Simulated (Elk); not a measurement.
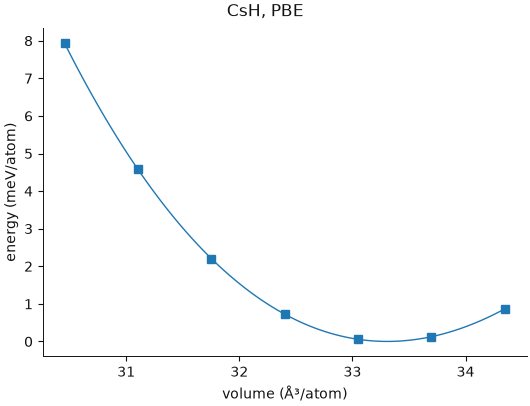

The figure shows the energy against volume for CsH, space group Fm-3m (No. 225).

Starting cell:
```
CELL_PARAMETERS angstrom
0.00000 3.18800 3.18800
3.18800 0.00000 3.18800
3.18800 3.18800 0.00000
ATOMIC_POSITIONS crystal
Cs 0.00000 0.00000 0.00000
H 0.50000 0.50000 0.50000
```

Method: all-electron LAPW DFT, no spin polarisation; energies at scaled volumes of the given cell, shape and fractions fixed, counted from the fit's minimum, third-order Birch-Murnaghan fit (Elk 11.2.3 (patched build)). Level: PBE.

- k mesh: 7×7×7
- occupations: Fermi–Dirac
- smearing width: 0.05 eV
- potentials: APW+lo converged
- program settings: rgkmax 10

This calculation gives: equilibrium volume 33.31 Å³/atom and bulk modulus 9.0 GPa.

Now Cs is replaced by Rb on all its sites, which gives RbH in the same structure. Predict the effect.

The equilibrium volume falls from 33.31 to 27.68 Å³/atom (−17 %) and the bulk modulus rises from 9.0 to 11.4 GPa (+27 %).

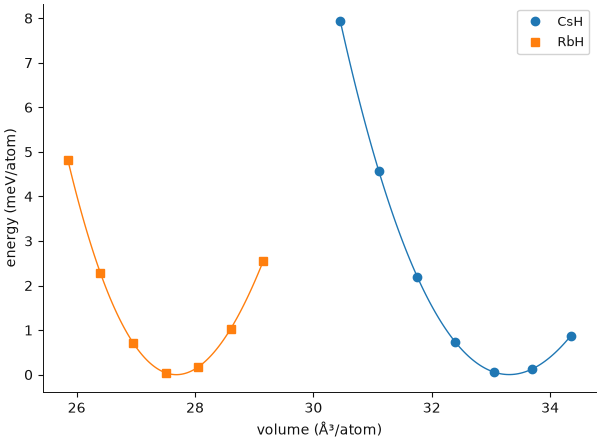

The two results together.

V0 and the bulk modulus come from third-order Birch–Murnaghan fits.

Of two timed runs behind this (PBE single point; inputs of 2 atoms), the shorter took 4.4 min of wall time and the longer 4.5 min, on 4 threads of AMD EPYC 9R14 (Zen 4) or Intel Xeon Platinum 8488C (Sapphire Rapids). Launch command: `OMP_NUM_THREADS=4 elk`. The hosts were shared with other jobs, which can slow a run.
